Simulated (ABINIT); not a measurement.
System: MoS₂, space group R3m (No. 160), 3 atoms in the primitive cell.

```cif
data_structure
_symmetry_space_group_name_H-M 'P 1'
_symmetry_Int_Tables_number 1
_cell_length_a 6.4149
_cell_length_b 6.4149
_cell_length_c 6.4149
_cell_angle_alpha 28.517
_cell_angle_beta 28.517
_cell_angle_gamma 28.517
_cell_volume 53.18
loop_
_atom_site_label
_atom_site_type_symbol
_atom_site_fract_x
_atom_site_fract_y
_atom_site_fract_z
_atom_site_occupancy
Mo1 Mo 0.00000 0.00000 0.00000 1
S1 S 0.41700 0.41700 0.41700 1
S2 S 0.25000 0.25000 0.25000 1
```

Level of theory: LDA, JTH PAW LDA v2.0, no spin polarisation, no spin-orbit coupling, 10×10×10 k mesh, 544 eV cutoff, Fermi-Dirac smearing of 0.05 eV; code ABINIT 10.8.3 (patched build).

What will the band structure look like? The path is Γ–L–B1.

The bands leave a gap. The gap along this path is 1.73 eV and direct: both edges lie between L and B1. Points of the k mesh that the path doesn't sample narrow it to 0.88 eV. At B1 the lowest conduction band lies only 0.03 eV higher. At B1 the top valence band lies only 0.01 eV lower. The top valence band spans 1.0 eV and the lowest conduction band 1.1 eV. The direct gaps are 3.22 eV at Γ, 1.77 eV at B1 and 3.08 eV at L.

Spin-orbit coupling is left out, which matters for Mo. LDA, GGA and most meta-GGA functionals understate gaps. In reduced coordinates of the cell that was run, L is (0.5, 0, 0) and B1 is (0.5, 0.181, −0.181).

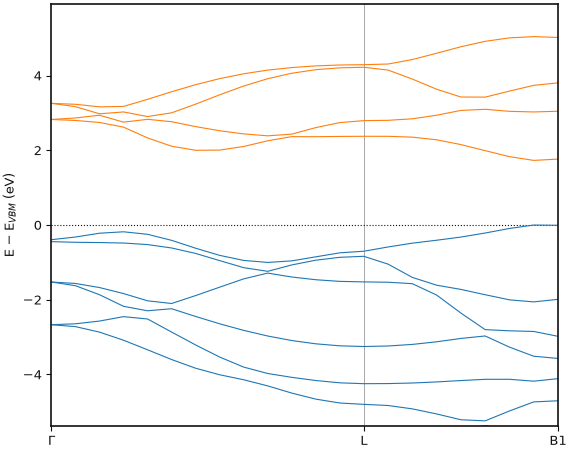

Band structure. Energies are counted from the top of the valence band.

Run time: the LDA band structure behind this (3 atoms in its input) took 4.8 min (wall time) on one thread of Arm Neoverse V2. The command was `abinit run.abi > log 2>&1`. The host was shared, so the time is rough.
